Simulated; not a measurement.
## Two runs on AlNi3

System: AlNi3 (I4mm, 4 atoms in the cell).
Method of the first run: DFT PBEsol, scalar-relativistic, plane waves, PAW, no spin polarisation.

The structure derives from a Materials Project entry. Text and figures count atoms from 1; the logs count them from 0 in places.

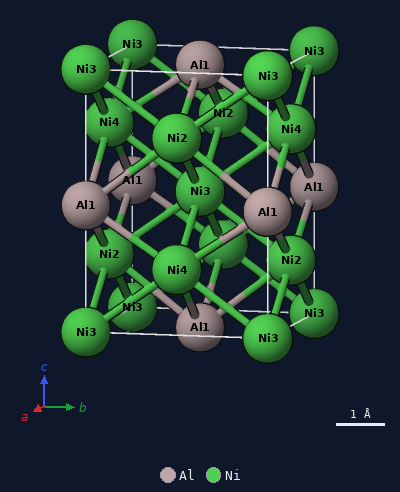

The structure (ball-and-stick view of the cell 2 times as large as that of the calculation, set on its symmetry axes, seen slightly off an axis; atoms are numbered from 1 in the order of the input).

### Input, the first run
```yaml
crystal:
  lattice:
    - [0.0, 2.7984078565, 2.7984078565]
    - [2.7984078565, 0.0, 2.7984078565]
    - [2.7984078565, 2.7984078565, 0.0]
  atoms:
    - { symbol: Al, position: [0.5178673026, 0.4821326974, 0.4821326974] }
    - { symbol: Ni, position: [0.25, 0.25, 0.25] }
    - { symbol: Ni, position: [0.0, 0.0, 0.0] }
    - { symbol: Ni, position: [0.75, 0.75, 0.75] }
basis:
  ecutwfc: 420
kpoints:
  mp_grid: { grid: [14, 14, 14] }
hamiltonian:
  xc: pbesol
scf:
  occupations: { method: gaussian, width: 0.15 }
output:
  forces: true
  stress: true
  eigenvalues: true
```

Command:
```bash
dft run input.yaml --threads 1 --pin off --max-ram 2560MiB --backend cpu --events-out ev --progress --plain --runs-dir out
```

Hardware: 1 thread of Intel Xeon (Granite Rapids), 32 GiB of memory available, shared host.

### Output, shortened to warnings, some set-up lines, iterations and results (the first run)
```
Basis set: ecut = 420 eV, 869 PW (Γ), exchange–correlation on 54×54×54 points (8 copies of the dense FFT grid, shifted against one another)
Symmetry: 8 space group operations
k-points: 244 of 2744 (time reversal used)
Initial density: superposition of atomic densities (neutral atoms: chi_scale 0, normalization atom), corrected by the library's trained network
[...]
SCF iter   1: F=—  HF=-17940.998678 eV  |F-HF|=—  |Δ(HF+E_count)|=         —  Δρ=2.84e-2  dr2=2.28e-1  ethr=1.77e-3  ⟨swp⟩=5.2  Hψ=28304  notcnv=0
SCF iter   2: F=—  HF=-17940.972448 eV  |F-HF|=—  |Δ(HF+E_count)|=   2.62e-2  Δρ=7.93e-3  dr2=2.31e-2  ethr=4.00e-4  ⟨swp⟩=2.0  Hψ=11654  notcnv=0  defer=256
SCF iter   3: F=—  HF=-17940.970072 eV  |F-HF|=—  |Δ(HF+E_count)|=   2.38e-3  Δρ=2.06e-3  dr2=2.03e-3  ethr=4.05e-5  ⟨swp⟩=1.2  Hψ=8318  notcnv=0  defer=257
SCF iter   4: F=—  HF=-17940.969774 eV  |F-HF|=—  |Δ(HF+E_count)|=   2.97e-4  Δρ=3.88e-4  dr2=3.34e-5  ethr=3.57e-6  ⟨swp⟩=2.2  Hψ=13214  notcnv=0  defer=257
SCF iter   5: F=—  HF=-17940.969790 eV  |F-HF|=—  |Δ(HF+E_count)|=   1.56e-5  Δρ=1.77e-4  dr2=6.75e-6  ethr=5.87e-8  ⟨swp⟩=2.0  Hψ=12897  notcnv=0  defer=257
SCF iter   6: F=—  HF=-17940.969788 eV  |F-HF|=—  |Δ(HF+E_count)|=   1.36e-6  Δρ=5.54e-5  dr2=1.47e-6  ethr=1.18e-8  ⟨swp⟩=1.7  Hψ=10528  notcnv=0  defer=257
SCF iter   7: F=-17940.969788 eV  HF=-17940.969788 eV  |F-HF|=5.58e-8  |Δ(HF+E_count)|=   1.44e-7  Δρ=1.16e-5  dr2=6.86e-8  ethr=1.75e-10  ⟨swp⟩=6.9  Hψ=36406  notcnv=0
SCF 1 converged in 7 iterations: F = -17940.969788 eV  dr2 = 6.86e-8
SCF converged after 7 iterations
Free energy (F): -17940.969788 eV
Harris-Foulkes:  -17940.969788 eV  (|F-HF|=5.58e-8)
Internal energy: -17940.938209 eV  (E = F + TS)
E sigma→0 (E₀):  -17940.953999 eV
Entropy (-TS):   -0.031579 eV (-7.895 meV/atom)
Fermi energy:    16.370791 eV
--- Per-component energies (eV) ---
  E_band       = -901.913098
  E_kinetic    = 881.451159
  E_local      = -11842.561961  (includes V_loc(G=0)·N_el)
  E_nonlocal   = 1925.448907
  E_hartree    = 5039.999554
  E_xc         = -295.675691
  E_vxc        = -360.851066  (∫ρ·V_xc dr)
  E_paw        = -5245.748369  (= ΣΔE_a)
  E_vpaw       = -1585.413843  (= ΣTr[D̂ρ^β])
  E_aug_tail   = 0.001470  (compensation charges beyond the density's cutoff)
  E_ewald      = -8404.464285
  E_core_change = 0.611006  (= ΣΔE_core)
  E_smearing   = -0.031579  (= −TS)
  E_closure    = -0.000000  (closes the sum)
  Σ components = -17940.969788   (vs F -17940.969788, Δ=0.00e0)
--- Forces (eV/Å), atoms counted from 1 ---
  atom   1  Al     0.92424932     0.00000000     0.00000000
  atom   2  Ni    -0.38331393     0.00000000    -0.00000000
  atom   3  Ni    -0.15759383     0.00000000     0.00000000
  atom   4  Ni    -0.38331393     0.00000000     0.00000000
  max |Σ_I F_I| component: 2.76e-5 eV/Å
--- Stress (GPa, compression-positive) ---
        0.306966      -0.000000       0.000000
       -0.000000       0.654578       0.000000
        0.000000       0.000000       0.654578
  P = ⅓ Tr σ = 0.5387 GPa (5.387 kbar)
```

The second run used a changed input.

### The two runs side by side

| quantity | the first run | the second run |
| --- | --- | --- |
| outcome | converged | converged |
| free energy per atom (eV) | −4485.2424 | −4485.2533 |
| energy per atom, smearing taken to zero (eV) | −4485.2385 | −4485.2493 |
| gap on the mesh (eV) | 0.00 | 0.00 |
| pressure (GPa) | 0.54 | 0.08 |
| largest force (eV/Å) | 0.924 | 0.231 |
| SCF iterations | 7 | 7 |
| irreducible k-points | 244 | 244 |
| plane waves at Γ | 869 | 869 |
| wall time (shared host) | 15 s | 15 s |

Which change of the input explains these differences?

The change (lines with − go, lines with + come):
```diff
-    - { symbol: Al, position: [0.5178673026, 0.4821326974, 0.4821326974] }
+    - { symbol: Al, position: [0.4955331743, 0.5044668257, 0.5044668257] }
```

With the same functional and potentials, the second run lies 10.8 meV per atom lower. The pressure goes from 0.54 to 0.08 GPa. The largest force goes from 0.924 to 0.231 eV/Å. The number of SCF iterations is the same.

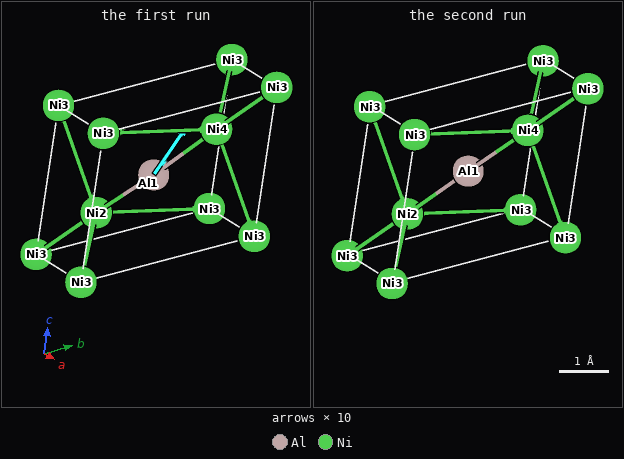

The two input geometries at one scale (ball-and-stick view of the cell of the calculation, seen slightly off an axis). The teal arrows on the first give the shifts of the atoms relative to the cell, magnified 10 times. The largest move is that of Al1, 0.13 Å. Ni stays in place. The cell stays as it was. Among the contacts that change: Al1–Ni2 2.483 → 2.409 Å.

### Output, shortened to warnings, some set-up lines, iterations and results (the second run)
```
Basis set: ecut = 420 eV, 869 PW (Γ), exchange–correlation on 54×54×54 points (8 copies of the dense FFT grid, shifted against one another)
Symmetry: 8 space group operations
k-points: 244 of 2744 (time reversal used)
Initial density: superposition of atomic densities (neutral atoms: chi_scale 0, normalization atom), corrected by the library's trained network
[...]
SCF iter   1: F=—  HF=-17941.042330 eV  |F-HF|=—  |Δ(HF+E_count)|=         —  Δρ=2.88e-2  dr2=2.36e-1  ethr=1.77e-3  ⟨swp⟩=5.2  Hψ=28305  notcnv=0
SCF iter   2: F=—  HF=-17941.015809 eV  |F-HF|=—  |Δ(HF+E_count)|=   2.65e-2  Δρ=8.11e-3  dr2=2.44e-2  ethr=4.14e-4  ⟨swp⟩=2.0  Hψ=11653  notcnv=0  defer=258
SCF iter   3: F=—  HF=-17941.013357 eV  |F-HF|=—  |Δ(HF+E_count)|=   2.45e-3  Δρ=2.10e-3  dr2=2.14e-3  ethr=4.29e-5  ⟨swp⟩=1.1  Hψ=8309  notcnv=0  defer=260
SCF iter   4: F=—  HF=-17941.013052 eV  |F-HF|=—  |Δ(HF+E_count)|=   3.05e-4  Δρ=3.97e-4  dr2=3.50e-5  ethr=3.75e-6  ⟨swp⟩=2.2  Hψ=13014  notcnv=0  defer=260
SCF iter   5: F=—  HF=-17941.013075 eV  |F-HF|=—  |Δ(HF+E_count)|=   2.36e-5  Δρ=1.82e-4  dr2=7.09e-6  ethr=6.14e-8  ⟨swp⟩=2.0  Hψ=12884  notcnv=0  defer=260
SCF iter   6: F=—  HF=-17941.013074 eV  |F-HF|=—  |Δ(HF+E_count)|=   1.40e-6  Δρ=5.64e-5  dr2=1.52e-6  ethr=1.24e-8  ⟨swp⟩=1.6  Hψ=10420  notcnv=0  defer=260
SCF iter   7: F=-17941.013074 eV  HF=-17941.013074 eV  |F-HF|=6.17e-8  |Δ(HF+E_count)|=   1.39e-7  Δρ=1.20e-5  dr2=7.41e-8  ethr=1.75e-10  ⟨swp⟩=6.9  Hψ=36300  notcnv=0
SCF 1 converged in 7 iterations: F = -17941.013074 eV  dr2 = 7.41e-8
SCF converged after 7 iterations
Free energy (F): -17941.013074 eV
Harris-Foulkes:  -17941.013074 eV  (|F-HF|=6.17e-8)
Internal energy: -17940.981309 eV  (E = F + TS)
E sigma→0 (E₀):  -17940.997192 eV
Entropy (-TS):   -0.031765 eV (-7.941 meV/atom)
Fermi energy:    16.373304 eV
--- Per-component energies (eV) ---
  E_band       = -901.684148
  E_kinetic    = 881.303329
  E_local      = -11840.593331  (includes V_loc(G=0)·N_el)
  E_nonlocal   = 1925.348057
  E_hartree    = 5039.177168
  E_xc         = -295.643544
  E_vxc        = -360.811821  (∫ρ·V_xc dr)
  E_paw        = -5245.677428  (= ΣΔE_a)
  E_vpaw       = -1585.298200  (= ΣTr[D̂ρ^β])
  E_aug_tail   = 0.001469  (compensation charges beyond the density's cutoff)
  E_ewald      = -8405.508035
  E_core_change = 0.611006  (= ΣΔE_core)
  E_smearing   = -0.031765  (= −TS)
  E_closure    = -0.000000  (closes the sum)
  Σ components = -17941.013074   (vs F -17941.013074, Δ=0.00e0)
--- Forces (eV/Å), atoms counted from 1 ---
  atom   1  Al    -0.23065098    -0.00000000     0.00000000
  atom   2  Ni     0.09614127     0.00000000    -0.00000000
  atom   3  Ni     0.03836191    -0.00000000     0.00000000
  atom   4  Ni     0.09614127     0.00000000     0.00000000
  max |Σ_I F_I| component: 6.54e-6 eV/Å
--- Stress (GPa, compression-positive) ---
        0.067251      -0.000000       0.000000
       -0.000000       0.089097       0.000000
        0.000000       0.000000       0.089097
  P = ⅓ Tr σ = 0.0818 GPa (0.818 kbar)
```

For both runs: The run has no spin polarisation, so a magnetic state may lie lower.
